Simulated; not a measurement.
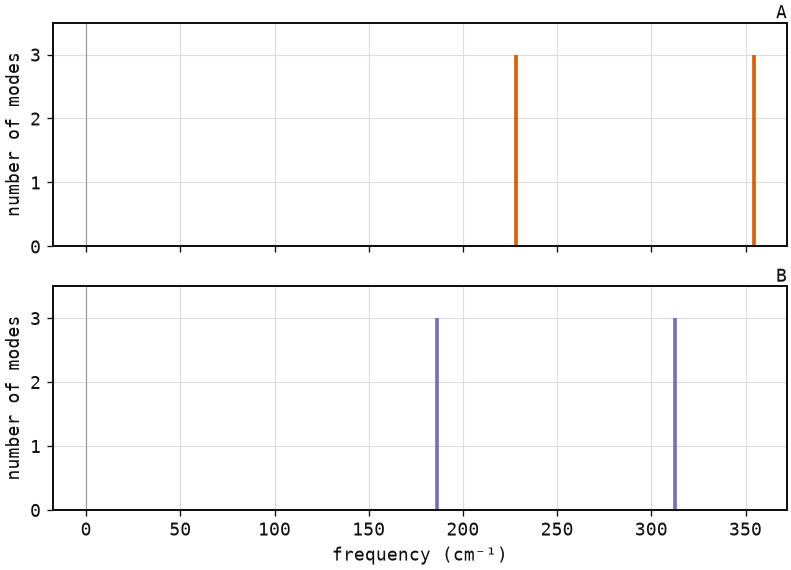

The figure compares two calculations of the zone-centre optical phonon frequencies (the three acoustic modes are left out). The first is for PbF₂, space group Fm-3m (No. 225).

Structure:
```
CELL_PARAMETERS angstrom
0.00000 2.80494 2.80494
2.80494 0.00000 2.80494
2.80494 2.80494 0.00000
ATOMIC_POSITIONS crystal
Pb 0.00000 0.00000 0.00000
F 0.25000 0.25000 0.25000
F 0.75000 0.75000 0.75000
```

Calculation: harmonic phonon frequencies at the zone centre with atoms at rest in the given cell, without the long-range term of polar modes, the three translations left out, imaginary frequencies are negative; plane waves with PAW datasets, Γ-centred k mesh. Level: LDA, no spin polarisation.

- wave cutoff: 420 eV
- k mesh: 8×8×8
- occupations: fixed
- pressure: 12 GPa
- phonon method: linear response

In the second, the cell is compressed by 7.5 % in volume, to 13.61 Å³/atom, with shape and atoms relaxed (pressure 25 GPa against 12).

Which of A and B is the second calculation, and what did the change do?

A. The highest mode rises from 312.8 to 354.3 cm⁻¹ (+13 %) and the lowest optical mode rises from 186.2 to 228.3 cm⁻¹ (+23 %). The shift of the highest mode amounts to a Grüneisen parameter of 1.61.

Cost: of two timed runs behind this (LDA phonon), the shorter took 67 s of wall time and the longer 73 s, on one thread of Arm Neoverse N1. Launch command: `dft run input.yaml --threads 1 --pin off --max-ram 1228MiB --backend cpu --events-out ev --progress --plain --runs-dir out`. The hosts were shared, so the times are rough. The program was a development build.
